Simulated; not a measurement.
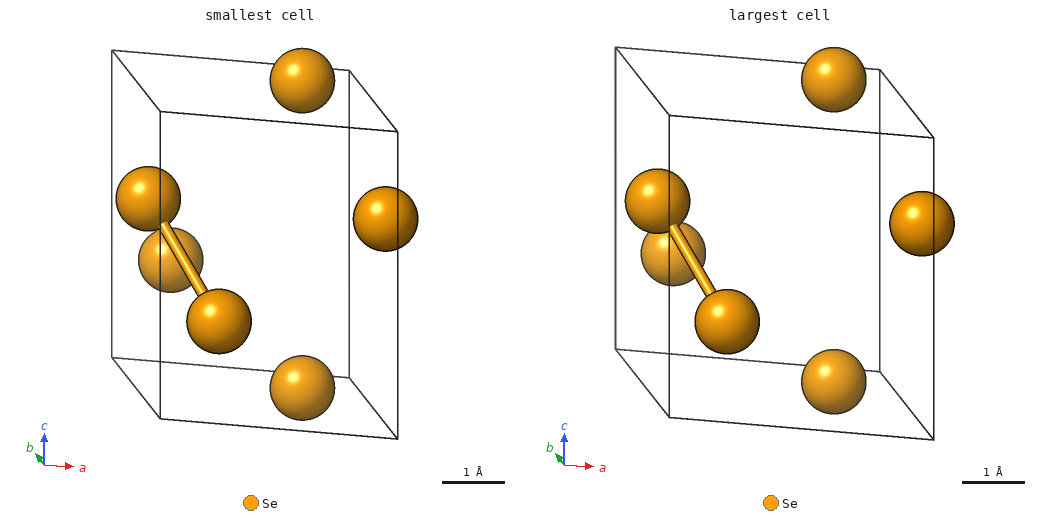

Se, space group P3₁21 (No. 152), relaxed (cell and atoms, zero pressure) with four choices of dispersion term on top of PBE; the smallest and the largest of the relaxed conventional cells are drawn to one scale (sticks follow a distance rule). The start was a structure as deposited in the Crystallography Open Database.

Alike in all runs: unnamed code; functional PBE; potentials built-in PAW; cutoff 420 eV; k mesh 7 × 7 × 6 on the run's cell of 3 atoms; occupations fermi-dirac, width 0.05 eV; no spin polarisation; no spin-orbit coupling.

```tsv
level	volume (Å³/atom)	a (Å)	c (Å)	gap (eV)
none	29.77	4.521	5.045	1.20
D4	24.40	4.057	5.134	0.93
D3(BJ)-ATM	?	?	?	?
D3(BJ)	24.46	4.063	5.132	0.93
```

Q: Fill in the row of D3(BJ)-ATM.

A: Volume 24.74 Å³/atom; a 4.088 Å; c 5.129 Å; gap 0.94 eV. That is between D3(BJ) and none in volume.

Q: Order the levels by the relaxed volume, smallest first.

A: D4 (24.40 Å³/atom), D3(BJ) (24.46 Å³/atom), D3(BJ)-ATM (24.74 Å³/atom), none (29.77 Å³/atom). Rows within a few tenths of a per cent can't be told apart.

Gaps are the least found on the k-mesh, which misses some points of high symmetry; where the band edges lie there, the true gap is smaller, at times by an eV.

Caveat: the plane-wave basis is chosen anew once the cell has moved, so the energies of steps on either side of that aren't comparable; the relaxed volumes lie -11 to +9 % from the starting cell; semilocal functionals give gaps below the measured ones.

Time and hardware: 4 timed runs behind this (inputs of 3 atoms) took 25 to 35 s of wall time each, on 2 threads of Arm Neoverse V2. Of these: PBE+D3(BJ) cell relaxation, 25 s; PBE+D4 cell relaxation, 30 s; PBE cell relaxation, 35 s. Launch command: `dft run input.yaml --threads 2 --pin off --max-ram 5632MiB --backend cpu --events-out ev --progress --plain --runs-dir out`. This isn't a like-for-like benchmark. The hosts were shared with other jobs. The program was a development build.
